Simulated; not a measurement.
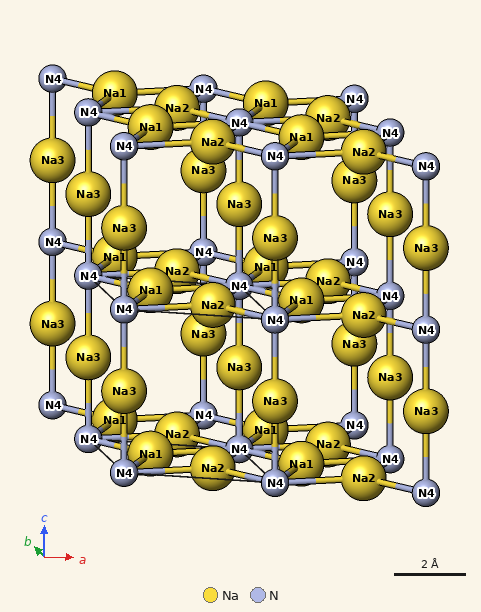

The starting point is a symmetric starting cell of Na3N. A ball-and-stick model of the cell of the calculation, repeated 2 × 2 × 2 with one cell outlined, seen slightly off an axis.

Theory: DFT PBE, scalar-relativistic, plane waves, PAW. Set-up: plane-wave cutoff 420 eV; k-point mesh 12 × 12 × 10; occupations gaussian; smearing width 0.1 eV; no spin polarisation.

The variant: The cell is strained by +10.1 % along c and +1.1 % across it (volume +12.5 %), the atoms keeping their fractional coordinates. No relaxation follows. The starting cell wasn't computed here and needn't be at equilibrium, so the pressure needn't be due to the change alone.

### What does the calculation give for the changed structure?

Near-neighbour distances before and after: N–Na 2.380 → 2.620 Å, N–Na 2.589 → 2.618 Å. The space group stays P6/mmm (No. 191). The pressure is −2.3 GPa (not all of it need come from the change, since the unchanged cell can be under pressure at this level too). The principal stresses (compression positive) are −4.4 GPa along c and −1.3 GPa across it. All forces vanish by symmetry.

Drawn alike, the variant:

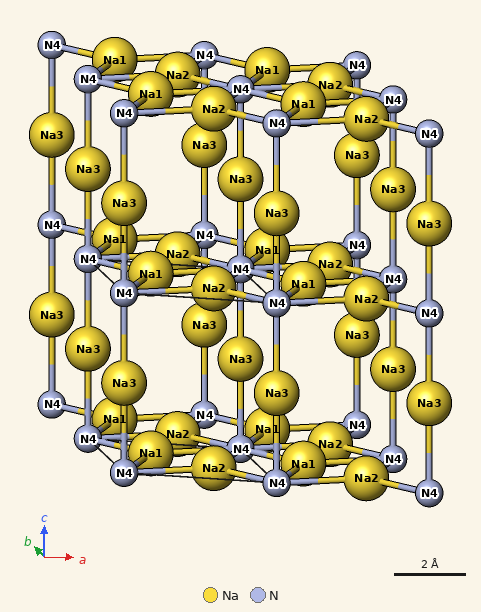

Timing: the PBE single point behind this (4 atoms in its input) took 21 s of wall time on one thread (processor not recorded). Launch command: `dft run input.yaml --threads 1 --pin off --max-ram 1331MiB --backend cpu --events-out ev --progress --plain --runs-dir out`. The program was a development build.
